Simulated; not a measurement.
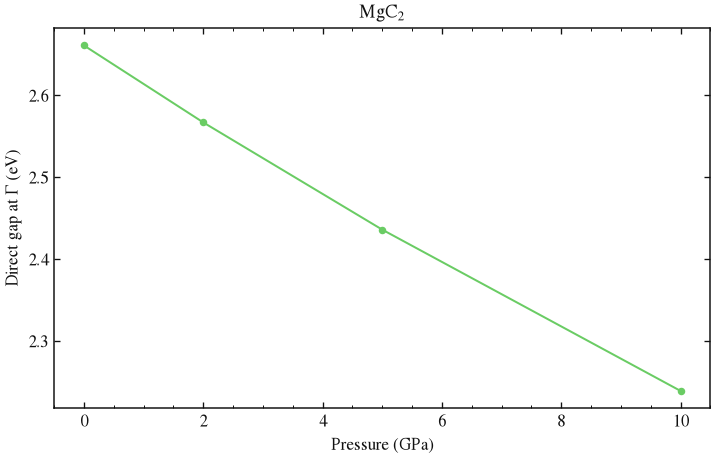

Direct gap at Γ.

System: MgC₂, space group P4_2/mnm, 6 atoms in the cell. Cell and atoms are relaxed at each pressure; at 0 GPa, a = 3.884 Å, c = 4.841 Å (tetragonal axes). Method: LDA, built-in PAW, no spin polarisation, no spin-orbit coupling, 5×5×5 k mesh, 420 eV cutoff.

> How does this gap move from 0 GPa to 10 GPa?

Γ falls by 0.42 eV.

> What is the pressure coefficient?

A straight line through the points has a slope of −42 at Γ (meV per GPa).

The values:
```
pressure  Γ (eV)  volume (Å³/atom)
   0 GPa    2.66             12.17
   2 GPa    2.57             11.90
   5 GPa    2.44             11.55
  10 GPa    2.24             11.06
```

The smallest gap over all k points computed is 2.34, 2.25, 2.12 and 1.93 eV in turn; it lies up to 0.32 eV under the lowest value plotted. The PAW data sets were made with another functional. LDA, GGA and most meta-GGA functionals understate gaps. The cell comes from a database of computed structures, and whether it is the stable form of this composition wasn't checked. A mesh with an odd division misses points of the zone boundary, where a smaller gap can lie.

Time and hardware: 4 timed runs behind this (LDA cell relaxation; inputs of 6 atoms) took 6.5 to 10 s of wall time each, on 2 threads of Intel Xeon at 2.7 GHz. Launch command: `dft run input.yaml --threads 2 --pin off --max-ram 5632MiB --backend cpu --events-out ev --progress --plain --runs-dir out`. The hosts were shared with other jobs. The program was a development build.
